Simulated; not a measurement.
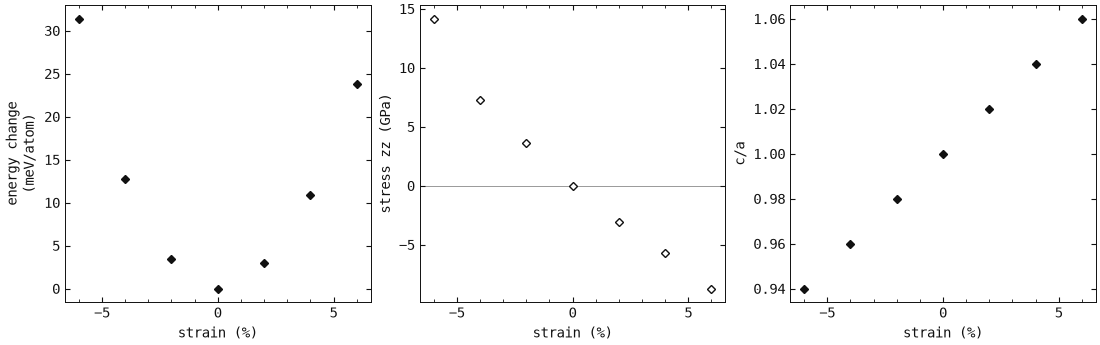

The figure shows the energy change, stress zz and c/a against strain for TiRh, space group Pm-3m (No. 221).

Cell as given: a = 3.071 Å, b = 3.071 Å, c = 3.071 Å, α = 90.00°, β = 90.00°, γ = 90.00°; 2 atoms.

How it was computed, with an electronic-structure code: energy, stress and cell of a relaxed crystal along a series of strains, atoms and what the cell freedom names relaxed within the symmetry; stress is positive in compression; plane waves with PAW datasets, Γ-centred k mesh; energies extrapolated to zero smearing. Level: PBEsol, no spin polarisation.

| setting | value |
| --- | --- |
| wave cutoff | 420 eV |
| k mesh | 14×14×14 |
| occupations | Gaussian |
| smearing width | 0.1 eV |
| strain kind | stretch along c with a and b held |
| cell freedom | cell held, only c stretched |

> Does the undistorted structure sit at the bottom of the curve?

Yes: the energy rises on both sides of the starting structure, which is therefore a minimum along this path.

> How does the stress zz vary with strain?

It falls from 14.15 GPa at strain −6 % to −8.72 GPa at 6 %, and changes sign near 0 %.

The computed values:

| strain (%) | energy change (meV/atom) | stress zz (GPa) | c/a |
| --- | --- | --- | --- |
| −6 | 31.38 | 14.15 | 0.94 |
| −4 | 12.71 | 7.27 | 0.96 |
| −2 | 3.41 | 3.64 | 0.98 |
| 0 | 0.00 | 0.00 | 1.00 |
| 2 | 2.98 | −3.08 | 1.02 |
| 4 | 10.93 | −5.70 | 1.04 |
| 6 | 23.74 | −8.72 | 1.06 |

Timing: 7 timed runs behind this (PBEsol single point; inputs of 2 atoms) needed 3.5 to 9.6 s of wall time each (median 7 s), on one thread (processor not recorded). The program was a development build.
